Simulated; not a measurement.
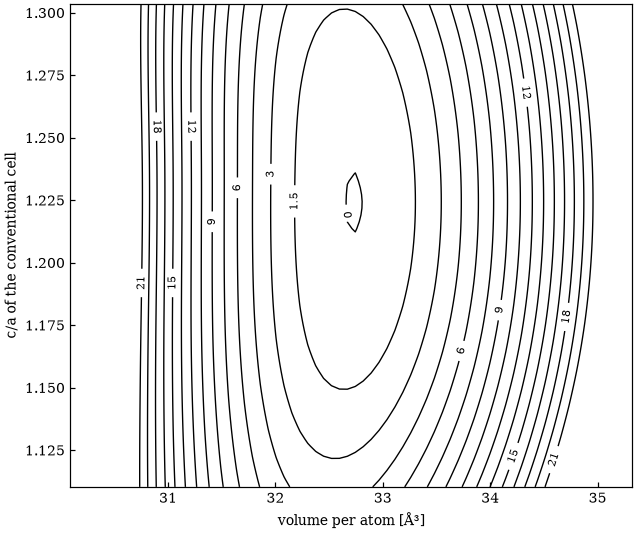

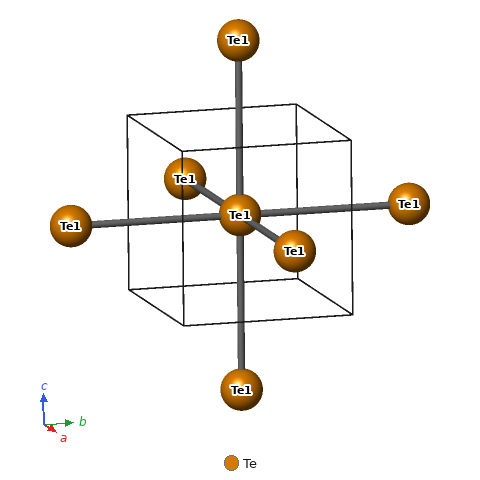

Energy landscape of Te (R-3m, No. 166; 1 atom in the cell). The energy is mapped over volume and the cell's shape. First axis: volume per atom. Second axis: c/a of the conventional cell. Nothing is relaxed (symmetry fixes all fractional coordinates). Grid: 7 × 7 points. Points are written as (first, second). Energies are in meV/atom, from the lowest grid point. Computed with DFT PBE, scalar-relativistic, plane waves, PAW. Settings: cutoff 420 eV, k-mesh 15×15×15, gaussian smearing 0.15 eV, no spin polarisation.

Drawn: contour lines labelled in meV/atom (none above 21). Between grid points the surface is interpolated. The second picture is the reference structure.

Q: What does the map say about the system?

A: The lowest grid point is at (32.71 Å³, 1.236). No other kind of well shows on this grid. The highest grid point, (30.09 Å³, 1.236), lies 39.3 meV/atom above the lowest.

Time for the 49 points that were run: 5.4 min on 1 thread of Arm Neoverse V2, with other jobs on the host.
